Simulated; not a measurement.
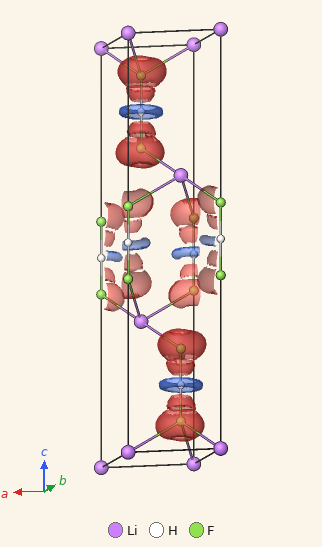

Figure 1: LiHF2. Bonding charge density, ρ(crystal) − Σ ρ(neutral atoms): red surfaces at +0.08 and blue ones at −0.08 e/Å³, in the conventional cell seen at an oblique angle (the regions close to the nuclei are left out). Cores are masked to 0.8 Å (Li), 0.4 Å (H) and 0.6 Å (F).

Space group R-3m; the calculation finds a residual pressure of about 5 GPa at this fixed cell. The cell comes from a database of computed structures, not from a measurement.

All numbers below come from DFT PBE, scalar-relativistic, plane waves, PAW.

Core electrons are frozen (PAW), so the fields are smoothed inside the atomic spheres.

Input

```
crystal:
  lattice:
    - [1.4669835874, 0.8469633691, 4.3666887241]
    - [-1.4669835874, 0.8469633691, 4.3666887241]
    - [0.0, -1.6939267382, 4.3666887241]
  atoms:
    - { symbol: Li, position: [0.0, 0.0, 0.0] }
    - { symbol: H, position: [0.5, 0.5, 0.5] }
    - { symbol: F, position: [0.41330188, 0.41330188, 0.41330188] }
    - { symbol: F, position: [0.58669812, 0.58669812, 0.58669812] }
basis:
  ecutwfc: 420
  fft_grid_basis: typed
kpoints:
  mp_grid: { grid: [12, 12, 12] }
hamiltonian:
  xc: pbe
scf:
  occupations: { method: gaussian, width: 0.05 }
output:
  forces: true
  stress: true
  eigenvalues: true
  bader: true
  write_density: true
  volumetric_format: npy
  elf: true
```

Launched as:

```sh
dft run input.yaml --threads 1 --pin off --max-ram 2560MiB --backend cpu --events-out ev --progress --plain --runs-dir out
```

The picture shows the conventional cell (a = 2.93 Å, b = 2.93 Å, c = 13.10 Å, α = 90.00°, β = 90.00°, γ = 120.00°).

### Describe the bonding charge.

F–H (1.14 Å): Δρ is +0.27 e/Å³ at the midpoint (inside or at the edge of a masked core, so read it with care).
F–Li (1.99 Å): Δρ is +0.03 e/Å³ at the midpoint (close to a masked core, so read it with care).
Li–Li (2.93 Å): Δρ is −0.019 e/Å³ at the midpoint.
Over the whole cell, outside the masked cores, the largest gain lies at the edge of the masked cores of H and F, and the largest loss lies at the edge of the masked core of H.
In all about 0.14 e an atom is rearranged against the free atoms.
Bader charges: Li +0.91, H +0.72 and F −0.82 e.

### Metal or insulator at this level?

It is gapped, with a Kohn–Sham gap of 8.5 eV on the k-point mesh.

The run took 21 s on 1 thread of Intel(R) Xeon(R) 6975P-C (Granite Rapids), with other jobs on the host, peak memory 0.42 GiB.
